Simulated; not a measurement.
**Geometry relaxation of GeI2 (part 1 of 2)**

System: GeI2 (3 atoms in the cell).
Method: DFT PBEsol, scalar-relativistic, plane waves, PAW, no spin polarisation.

The structure derives from an entry of the Crystallography Open Database. Figures and captions count atoms from 1; the log counts them from 0 in places.

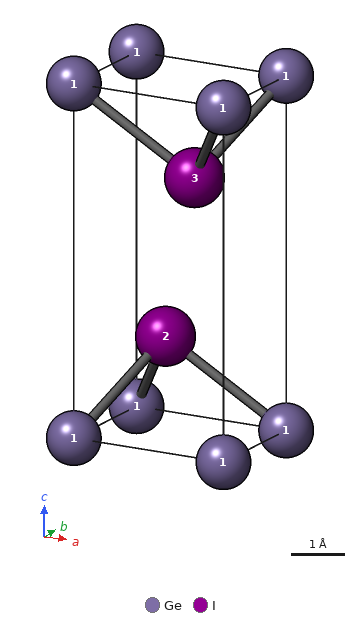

Figure 1. The structure as given in the input (ball-and-stick view of the cell of the calculation, seen slightly off an axis; atoms are numbered from 1 in the order of the input). An atom can appear more than once, as a periodic image. Near neighbours in the periodic cell (some may lie outside the picture): Ge has 6 I at 2.94 Å; I has 3 Ge at 2.94 Å.

## Input file
```yaml
crystal:
  lattice:
    - [4.1437188946, 0.0, 0.0]
    - [-2.0718594473, 3.5885658288, 0.0]
    - [0.0, 0.0, 6.8125583053]
  atoms:
    - { symbol: Ge, position: [0.0, 0.0, 0.0] }
    - { symbol: I, position: [0.3333333333, 0.6666666667, 0.25] }
    - { symbol: I, position: [0.6666666667, 0.3333333333, 0.75] }
basis:
  ecutwfc: 420
  ecutrho_ratio: 4
kpoints:
  mp_grid: { grid: [10, 10, 6] }
hamiltonian:
  xc: pbesol
scf:
  occupations: { method: gaussian, width: 0.05 }
output:
  forces: true
  stress: true
  eigenvalues: true
relax:
  f_tol: 0.01
  max_steps: 60
  cell: { stress_tol: 0.04 }
```

Launched with:
```bash
dft run input.yaml --threads 8 --pin off --max-ram 15360MiB --backend cpu --events-out ev --progress --plain --runs-dir out
```

## Log
```
Engine: dft, aarch64-unknown-linux-gnu
Pseudopotentials: kind: paw
Pseudopotential: Ge, paw, valence charge 14, recommended cutoff 420 eV (normal), Ge.paw
Pseudopotential: I, paw, valence charge 17, recommended cutoff 420 eV (normal), I.paw
Functional definition: PBEsol
  exchange = pbesol_x
  correlation = pbesol_c
Crystal: 3 atoms, lattice volume = 101.303 Å³
Basis set: ecut = 420 eV, 1967 PW (Γ), exchange–correlation on 60×60×96 points (8 copies of the dense FFT grid, shifted against one another)
Bands: 29, of which v1, the nominal top of the filled ones, is band 24 counted from 1 (23 counted from 0)
Symmetry: 12 space group operations
Space group: P-3m1 (ITA 164), of the structure as read, at distance tolerance 4.7e-5 Å
k-points: 72 of 600
Non-local potential: Ge, projectors of the file, l = 0: 2, l = 1: 2, l = 2: 3, l = 3: 1
Non-local potential: I, projectors of the file, l = 0: 2, l = 1: 2, l = 2: 2, l = 3: 2
PAW form: soft (Blöchl's): semilocal exchange-correlation on the pseudo side does not see the compensation charge
PAW frozen core: Ge, regenerated for the run's functional, and the local potential with it (the file was generated under x = pbe(κ = 0.804, μ = 0.2195149727645171), c = pbe(β = 0.06672455060314922))
PAW frozen core: I, regenerated for the run's functional, and the local potential with it (the file was generated under x = pbe(κ = 0.804, μ = 0.2195149727645171), c = pbe(β = 0.06672455060314922))
PAW one-centre angular grid: Ge, 590 points (default); XC on 64 Gauss nodes
PAW one-centre angular grid: I, 590 points (default); XC on 64 Gauss nodes
Initial density: superposition of atomic densities (neutral atoms: chi_scale 0, normalization atom), corrected by the library's trained network
Initial wavefunctions: pseudopotential atomic-orbital guess
Functional: x = pbesol(κ = 0.804, μ = 0.12345679012345678), c = pbesol(β = 0.046)
SCF iter   1: F=—  HF=-19119.063990 eV  |F-HF|=—  |Δ(HF+E_count)|=         —  Δρ=1.70e-3  dr2=3.40e-3  ethr=1.77e-3  ⟨swp⟩=7.0  Hψ=9603  notcnv=0
preconditioner: auto → Resta (q_TF=auto, 2.409 Å⁻¹)  ε∞=3.7  [insulator: Δε(μ)=1.791 eV  Ē_g=9.518 eV  σ=0.050 eV  W_gap=1.00  n_scr=22 (ndim 8)  ℏωp=15.7 eV  f_vac=0.081  D(μ)=0.00/eV (n_scr^D=0)  ε∞_Penn≈3.7]
SCF iter   2: F=—  HF=-19119.061398 eV  |F-HF|=—  |Δ(HF+E_count)|=   2.59e-3  Δρ=1.02e-3  dr2=1.01e-3  ethr=7.09e-6  ⟨swp⟩=2.0  Hψ=3767  notcnv=0  defer=25
SCF iter   3: F=—  HF=-19119.061562 eV  |F-HF|=—  |Δ(HF+E_count)|=   1.64e-4  Δρ=3.20e-4  dr2=1.62e-4  ethr=2.10e-6  ⟨swp⟩=2.0  Hψ=3744  notcnv=0  defer=25
SCF iter   4: F=—  HF=-19119.061492 eV  |F-HF|=—  |Δ(HF+E_count)|=   6.97e-5  Δρ=9.23e-5  dr2=1.26e-5  ethr=3.37e-7  ⟨swp⟩=2.0  Hψ=3744  notcnv=0  defer=25
SCF iter   5: F=—  HF=-19119.061509 eV  |F-HF|=—  |Δ(HF+E_count)|=   1.69e-5  Δρ=4.85e-5  dr2=2.50e-6  ethr=2.62e-8  ⟨swp⟩=2.0  Hψ=3024  notcnv=0  defer=25
SCF iter   6: F=—  HF=-19119.061510 eV  |F-HF|=—  |Δ(HF+E_count)|=   5.60e-7  Δρ=1.11e-5  dr2=2.05e-7  ethr=5.21e-9  ⟨swp⟩=3.0  Hψ=3744  notcnv=0  defer=25
SCF iter   7: F=-19119.061510 eV  HF=-19119.061510 eV  |F-HF|=3.35e-8  |Δ(HF+E_count)|=   3.15e-7  Δρ=3.86e-6  dr2=2.13e-8  ethr=2.08e-10  ⟨swp⟩=10.1  Hψ=9307  notcnv=0
SCF 1 converged in 7 iterations: F = -19119.061510 eV  dr2 = 2.13e-8
  greatest PAW one-centre occupation: 0.999 electrons in one spin orbital (limit 2), on the I atom at site 2 (counted from 0), in its partial waves of l = 2
relax step   1: F+E_penalty+E_count = -19119.06151025 eV  Δ(F+E_penalty+E_count) = +0.000e0 eV  max|allowed force component| = 2.301e-1 eV/Å  Δτ_max = 0.0000 Å  P = +1.403 GPa  Ω = 101.303 Å³  (7 SCF iters, dr2 threshold 1.00e-7 eV, accepted)
Crystal: 3 atoms, lattice volume = 103.870 Å³
Basis set: ecut = 420 eV, 1985 PW (Γ), exchange–correlation on 60×60×96 points (8 copies of the dense FFT grid, shifted against one another)
Initial density: handed on by an earlier stage of this run
Initial wavefunctions: those handed on with the density
iter 1 solved again at ethr=2.43e-5 eV; its pass at ethr=3.10e-3 eV (dr2=1.17e-2 eV) is discarded
SCF iter   1: F=—  HF=-19119.079451 eV  |F-HF|=—  |Δ(HF+E_count)|=         —  Δρ=2.28e-3  dr2=1.16e-2  ethr=2.43e-5  ⟨swp⟩=2.0  Hψ=12168  notcnv=0
preconditioner: auto → Resta (q_TF=auto, 2.399 Å⁻¹)  ε∞=3.7  [insulator: Δε(μ)=1.876 eV  Ē_g=9.387 eV  σ=0.050 eV  W_gap=1.00  n_scr=22 (ndim 8)  ℏωp=15.5 eV  f_vac=0.073  D(μ)=0.00/eV (n_scr^D=0)  ε∞_Penn≈3.7]
SCF iter   2: F=—  HF=-19119.076396 eV  |F-HF|=—  |Δ(HF+E_count)|=   3.06e-3  Δρ=1.02e-3  dr2=1.56e-3  ethr=2.41e-5  ⟨swp⟩=2.0  Hψ=2248  notcnv=0
SCF iter   3: F=—  HF=-19119.076023 eV  |F-HF|=—  |Δ(HF+E_count)|=   3.72e-4  Δρ=3.02e-4  dr2=9.62e-5  ethr=3.26e-6  ⟨swp⟩=2.8  Hψ=3651  notcnv=0
SCF iter   4: F=—  HF=-19119.076012 eV  |F-HF|=—  |Δ(HF+E_count)|=   1.11e-5  Δρ=7.80e-5  dr2=1.04e-5  ethr=2.00e-7  ⟨swp⟩=2.9  Hψ=4176  notcnv=0
SCF iter   5: F=—  HF=-19119.076012 eV  |F-HF|=—  |Δ(HF+E_count)|=   3.65e-7  Δρ=2.44e-5  dr2=8.32e-7  ethr=2.16e-8  ⟨swp⟩=2.0  Hψ=3096  notcnv=0
SCF iter   6: F=-19119.076012 eV  HF=-19119.076013 eV  |F-HF|=8.95e-8  |Δ(HF+E_count)|=   5.58e-7  Δρ=9.19e-6  dr2=1.15e-7  ethr=6.25e-10  ⟨swp⟩=7.3  Hψ=9406  notcnv=0
SCF 2 converged in 6 iterations: F = -19119.076012 eV  dr2 = 1.15e-7
relax step   2: F+E_penalty+E_count = -19119.07601241 eV  Δ(F+E_penalty+E_count) = -1.450e-2 eV  max|allowed force component| = 1.046e-1 eV/Å  Δτ_max = 0.0432 Å  P = -0.165 GPa  Ω = 103.870 Å³  energy of the carried Pulay correction = -3.537e-4 eV  (6 SCF iters, dr2 threshold 3.00e-7 eV, accepted)
Crystal: 3 atoms, lattice volume = 105.296 Å³
Basis set: ecut = 420 eV, 2033 PW (Γ), exchange–correlation on 60×60×96 points (8 copies of the dense FFT grid, shifted against one another)
iter 1 solved again at ethr=7.35e-6 eV; its pass at ethr=3.10e-3 eV (dr2=3.53e-3 eV) is discarded
SCF iter   1: F=—  HF=-19119.079683 eV  |F-HF|=—  |Δ(HF+E_count)|=         —  Δρ=1.39e-3  dr2=3.66e-3  ethr=7.35e-6  ⟨swp⟩=2.0  Hψ=11855  notcnv=0
preconditioner: auto → Resta (q_TF=auto, 2.393 Å⁻¹)  ε∞=3.7  [insulator: Δε(μ)=1.858 eV  Ē_g=9.387 eV  σ=0.050 eV  W_gap=1.00  n_scr=22 (ndim 8)  ℏωp=15.4 eV  f_vac=0.090  D(μ)=0.00/eV (n_scr^D=0)  ε∞_Penn≈3.7]
SCF iter   2: F=—  HF=-19119.078830 eV  |F-HF|=—  |Δ(HF+E_count)|=   8.53e-4  Δρ=6.31e-4  dr2=2.91e-4  ethr=7.35e-6  ⟨swp⟩=2.8  Hψ=3497  notcnv=0
SCF iter   3: F=—  HF=-19119.078773 eV  |F-HF|=—  |Δ(HF+E_count)|=   5.72e-5  Δρ=2.44e-4  dr2=3.70e-5  ethr=6.07e-7  ⟨swp⟩=3.0  Hψ=3820  notcnv=0
SCF iter   4: F=—  HF=-19119.078771 eV  |F-HF|=—  |Δ(HF+E_count)|=   2.02e-6  Δρ=5.09e-5  dr2=3.09e-6  ethr=7.72e-8  ⟨swp⟩=2.0  Hψ=3087  notcnv=0
SCF iter   5: F=—  HF=-19119.078770 eV  |F-HF|=—  |Δ(HF+E_count)|=   1.37e-6  Δρ=2.09e-5  dr2=6.05e-7  ethr=6.25e-10  ⟨swp⟩=7.7  Hψ=10048  notcnv=0
SCF iter   6: F=-19119.078770 eV  HF=-19119.078770 eV  |F-HF|=3.66e-8  |Δ(HF+E_count)|=   3.80e-7  Δρ=5.58e-6  dr2=3.95e-8  ethr=6.25e-10  ⟨swp⟩=5.8  Hψ=7997  notcnv=0
SCF 3 converged in 6 iterations: F = -19119.078770 eV  dr2 = 3.95e-8
relax step   3: F+E_penalty+E_count = -19119.07877007 eV  Δ(F+E_penalty+E_count) = -2.758e-3 eV  max|allowed force component| = 2.267e-3 eV/Å  Δτ_max = 0.0374 Å  P = -0.024 GPa  Ω = 105.296 Å³  energy of the carried Pulay correction = -5.465e-4 eV  (6 SCF iters, dr2 threshold 3.00e-7 eV, accepted)
Crystal: 3 atoms, lattice volume = 105.167 Å³
iter 1 solved again at ethr=4.81e-8 eV; its pass at ethr=3.10e-3 eV (dr2=2.31e-5 eV) is discarded
SCF iter   1: F=—  HF=-19119.078856 eV  |F-HF|=—  |Δ(HF+E_count)|=         —  Δρ=8.02e-5  dr2=2.79e-5  ethr=4.81e-8  ⟨swp⟩=3.0  Hψ=11722  notcnv=0
preconditioner: auto → Resta (q_TF=auto, 2.394 Å⁻¹)  ε∞=3.7  [insulator: Δε(μ)=1.845 eV  Ē_g=9.385 eV  σ=0.050 eV  W_gap=1.00  n_scr=22 (ndim 8)  ℏωp=15.4 eV  f_vac=0.088  D(μ)=0.00/eV (n_scr^D=0)  ε∞_Penn≈3.7]
SCF iter   2: F=—  HF=-19119.078856 eV  |F-HF|=—  |Δ(HF+E_count)|=   6.05e-7  Δρ=2.95e-5  dr2=1.34e-6  ethr=4.81e-8  ⟨swp⟩=2.0  Hψ=2424  notcnv=0
SCF iter   3: F=—  HF=-19119.078856 eV  |F-HF|=—  |Δ(HF+E_count)|=   4.52e-7  Δρ=1.30e-5  dr2=1.97e-7  ethr=2.80e-9  ⟨swp⟩=2.0  Hψ=3126  notcnv=0
SCF iter   4: F=—  HF=-19119.078856 eV  |F-HF|=—  |Δ(HF+E_count)|=   1.39e-8  Δρ=4.71e-6  dr2=3.08e-8  ethr=4.10e-10  ⟨swp⟩=2.0  Hψ=3096  notcnv=0
SCF iter   5: F=-19119.078856 eV  HF=-19119.078856 eV  |F-HF|=8.11e-10  |Δ(HF+E_count)|=   1.66e-9  Δρ=1.28e-6  dr2=2.10e-9  ethr=1.70e-11  ⟨swp⟩=6.1  Hψ=8293  notcnv=0
SCF 4 converged in 5 iterations: F = -19119.078856 eV  dr2 = 2.10e-9
relax step   4: F+E_penalty+E_count = -19119.07885573 eV  Δ(F+E_penalty+E_count) = -8.565e-5 eV  max|allowed force component| = 4.250e-4 eV/Å  Δτ_max = 0.0010 Å  P = -0.000 GPa  Ω = 105.167 Å³  energy of the carried Pulay correction = -5.292e-4 eV  (5 SCF iters, dr2 threshold 8.15e-9 eV, accepted)
Initial wavefunctions: pseudopotential atomic-orbital guess (no wavefunctions were taken with the density)
iter 1 solved again at ethr=5.00e-7 eV; its pass at ethr=3.10e-3 eV (dr2=2.40e-4 eV) is discarded
SCF iter   1: F=—  HF=-19119.067008 eV  |F-HF|=—  |Δ(HF+E_count)|=         —  Δρ=8.65e-4  dr2=4.05e-5  ethr=5.00e-7  ⟨swp⟩=3.0  Hψ=14880  notcnv=0
preconditioner: auto → Resta (q_TF=auto, 2.394 Å⁻¹)  ε∞=3.7  [insulator: Δε(μ)=1.851 eV  Ē_g=9.392 eV  σ=0.050 eV  W_gap=1.00  n_scr=22 (ndim 8)  ℏωp=15.4 eV  f_vac=0.088  D(μ)=0.00/eV (n_scr^D=0)  ε∞_Penn≈3.7]
SCF iter   2: F=—  HF=-19119.076279 eV  |F-HF|=—  |Δ(HF+E_count)|=   9.27e-3  Δρ=4.35e-4  dr2=4.83e-6  ethr=8.44e-8  ⟨swp⟩=2.9  Hψ=3128  notcnv=0
SCF iter   3: F=—  HF=-19119.078905 eV  |F-HF|=—  |Δ(HF+E_count)|=   2.63e-3  Δρ=1.71e-4  dr2=2.24e-6  ethr=1.01e-8  ⟨swp⟩=3.0  Hψ=3137  notcnv=0
SCF iter   4: F=—  HF=-19119.079349 eV  |F-HF|=—  |Δ(HF+E_count)|=   4.44e-4  Δρ=1.49e-5  dr2=3.03e-7  ethr=4.66e-9  ⟨swp⟩=2.1  Hψ=2735  notcnv=0
SCF iter   5: F=—  HF=-19119.079351 eV  |F-HF|=—  |Δ(HF+E_count)|=   2.33e-6  Δρ=4.41e-6  dr2=4.55e-8  ethr=6.32e-10  ⟨swp⟩=2.0  Hψ=3096  notcnv=0
SCF iter   6: F=—  HF=-19119.079351 eV  |F-HF|=—  |Δ(HF+E_count)|=   4.21e-8  Δρ=1.82e-6  dr2=1.06e-8  ethr=9.48e-11  ⟨swp⟩=2.0  Hψ=3096  notcnv=0
SCF iter   7: F=—  HF=-19119.079351 eV  |F-HF|=—  |Δ(HF+E_count)|=   1.09e-8  Δρ=3.95e-7  dr2=3.98e-10  ethr=2.20e-11  ⟨swp⟩=2.0  Hψ=3096  notcnv=0
SCF iter   8: F=—  HF=-19119.079351 eV  |F-HF|=—  |Δ(HF+E_count)|=  6.26e-10  Δρ=1.34e-7  dr2=2.37e-11  ethr=1.00e-12  ⟨swp⟩=2.0  Hψ=3098  notcnv=0
SCF iter   9: F=-19119.079351 eV  HF=-19119.079351 eV  |F-HF|=0.00e0  |Δ(HF+E_count)|=  6.55e-11  Δρ=5.13e-8  dr2=5.47e-12  ethr=1.00e-12  ⟨swp⟩=7.2  Hψ=10386  notcnv=0
SCF 5 converged in 9 iterations: F = -19119.079351 eV  dr2 = 5.47e-12
relax step   5: F+E_penalty+E_count = -19119.07935117 eV  Δ(F+E_penalty+E_count) = -4.954e-4 eV  max|allowed force component| = 4.424e-4 eV/Å  Δτ_max = 0.0000 Å  P = -0.003 GPa  Ω = 105.167 Å³  stress off target by 2.95e-2 GPa  SCF on the basis re-selected at this cell (its energy is not comparable with the rows above)  (9 SCF iters)
```

The PBEsol cell relaxation behind this (3 atoms in its input) took 7.8 s of wall time on 8 threads of Arm Neoverse V2, with a peak memory of 0.6 GiB. The host was shared, so the time is rough. The program was a development build.
